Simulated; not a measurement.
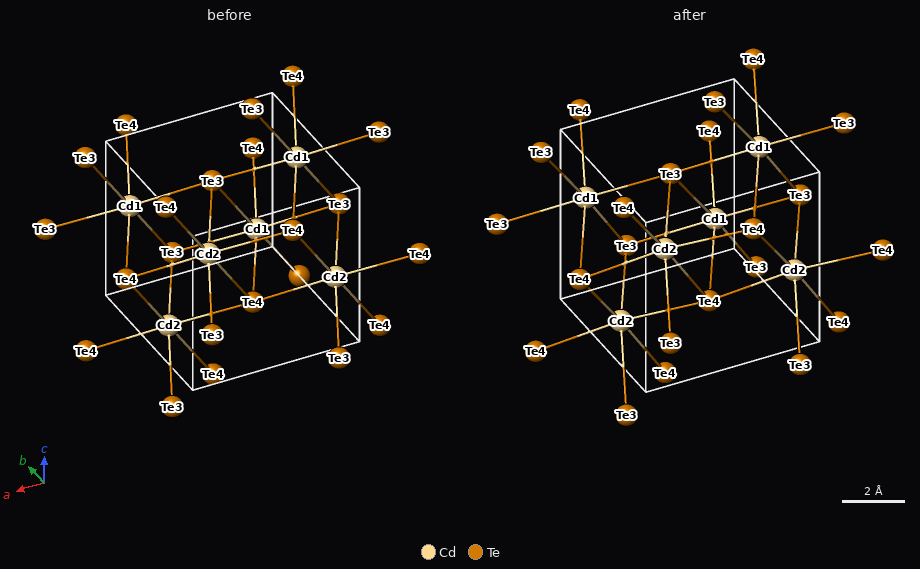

Left: a symmetric starting cell of CdTe. Right: the same structure after one change, at the same scale. Style: ball-and-stick. Shown: the conventional cell (2 times the calculation's cell), from a free direction. Lengths and directions refer to the drawn axes.

All numbers below come from an electronic-structure code, DFT PBEsol, scalar-relativistic, plane waves, PAW. (plane-wave cutoff 420 eV; k-point mesh 10 × 10 × 8; occupations gaussian; smearing width 0.1 eV; no spin polarisation)

Which change leads from the left to the right?

Answer. The cell is strained by +10.1 % along c, +4.1 % along a, −1.9 % along b (volume +12.4 %) and atoms are displaced by up to 0.12 Å (root mean square over those that move 0.10 Å) relative to the cell: Cd1 0.12 Å along [0 −2 1], Te4 0.08 Å along [0 2 −3]. No relaxation follows. The starting cell wasn't computed here and needn't be at equilibrium, so the pressure needn't be due to the change alone.

What does the change do?

Answer. Near-neighbour distances before and after: Cd–Te 3.062 → 3.196 to 3.506 Å, Cd–Te 3.027 → 2.914 Å. The space group (tolerance 0.01 Å) goes from Cmcm (No. 63) to Cmc2_1 (No. 36). The pressure is −5.8 GPa (not all of it need come from the change, since the unchanged cell can be under pressure at this level too). The principal stresses (compression positive) are −4.5 GPa along b, −6.3 GPa along c, −6.6 GPa along a. The largest forces, 0.25 eV/Å, act on Cd1 and Cd2; on Cd1 it points along [0 3 2]. The forces have little in common with the displacements (cosine −0.01).

Cost: the PBEsol single point behind this (4 atoms in its input) took 3.3 min of wall time on one thread (processor not recorded). Command: `dft run input.yaml --threads 1 --pin off --max-ram 1331MiB --backend cpu --events-out ev --progress --plain --runs-dir out`. The program was a development build.
